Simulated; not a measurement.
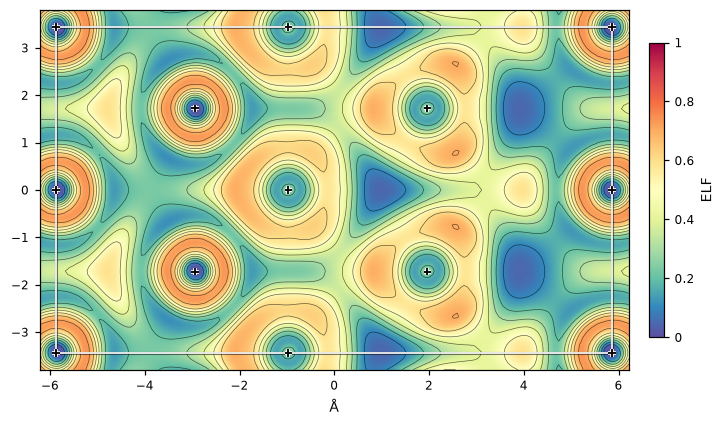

The electron localisation function on a plane through atoms (crosses mark nuclei in the plane).

Method: Kohn-Sham DFT of a periodic cell, PBEsol, built-in PAW.

Candidates:
A. Ge, a = 5.55 Å, b = 5.55 Å, c = 5.55 Å, α = 90.00°, β = 90.00°, γ = 90.00°. Space group Fd-3m; computed pressure about 5 GPa in this cell.
B. TaAs, a = 4.85 Å, b = 4.89 Å, c = 11.74 Å, α = 90.00°, β = 90.00°, γ = 90.00°. Space group Fdd2; a cell that goes back to a database of computed crystals (as listed there, or changed since), not necessarily the ambient phase; computed pressure about −4 GPa in this cell.
C. Bi, a = 6.84 Å, b = 5.98 Å, c = 3.30 Å, α = 90.00°, β = 112.51°, γ = 90.00°. Space group C2/m; a cell that goes back to a database of computed crystals (as listed there, or changed since), not necessarily the ambient phase; computed pressure about 2 GPa in this cell.

> Which candidate gave the map?

Candidate B: TaAs on the (110) plane of the conventional cell, which holds Ta and As. Ta–As (2.61 Å): the ELF is about 0.40 at the midpoint.

Wall times: PBEsol cell relaxation (2 runs, 2 atoms), 3.6 to 42 s each; PBEsol band structure (4 atoms), 46 s. They ran on 2 threads of Arm Neoverse V2. The times give a sense of scale, and aren't a controlled comparison. The hosts were shared, and the program was a development build.
